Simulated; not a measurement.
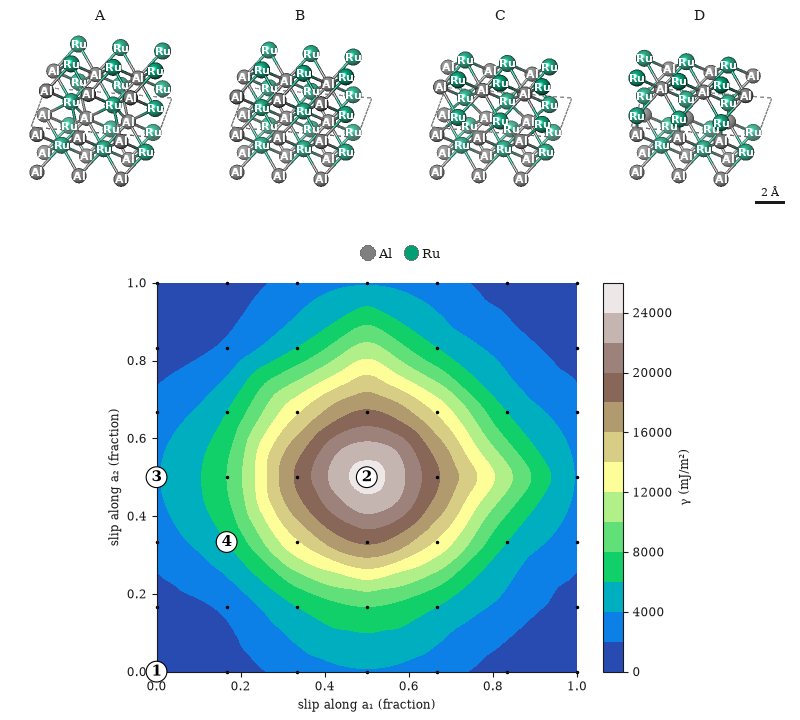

A scan of solid AlRu (Pm-3m): the crystal above a cut along the (1 0 0) plane of the conventional cell (between a plane of Al below and one of Ru above, 1.50 Å apart) is slid rigidly over the whole in-plane cell (a gamma surface). One cut stands in each cell, which starts 9.0 Å high; nothing is relaxed, and the dashed outline marks the cut. The map is interpolated between the computed points (dots). The frames are shuffled; each belongs to one numbered point. A ball-and-stick model of the layers on both sides of the cut, seen obliquely from above.

Level of theory: DFT PBE, scalar-relativistic, plane waves, PAW. (plane-wave cutoff 420 eV; k-point mesh 20 × 20 × 7; occupations gaussian; smearing width 0.15 eV; no spin polarisation). Energies (free energies at the smearing named) are counted from the relaxed crystal.

Question: Which frame belongs to which numbered point?

Answer: Point 1 is frame B, at (0.000, 0.000) and 0 mJ/m²; 2 is frame D, at (0.500, 0.500) and 24670 mJ/m²; 3 is frame C, at (0.000, 0.500) and 3811 mJ/m²; 4 is frame A, at (0.167, 0.333) and 5963 mJ/m². The corners are the perfect crystal. The highest computed fault energy is 24670 mJ/m² at (0.50, 0.50), and the lowest away from the corners 886 mJ/m² at (0.00, 0.17). Relaxation across the fault would lower these values.

Time and hardware: 10 of the runs behind this (PBE single point; inputs of 6 atoms) took 18 s to 2.2 min of wall time each (median 69 s), on 2 threads of Arm Neoverse V2. Launch command: `dft run input.yaml --threads 2 --pin off --max-ram 5120MiB --backend cpu --events-out ev --progress --plain --runs-dir out`. The hosts were shared, and the program was a development build.
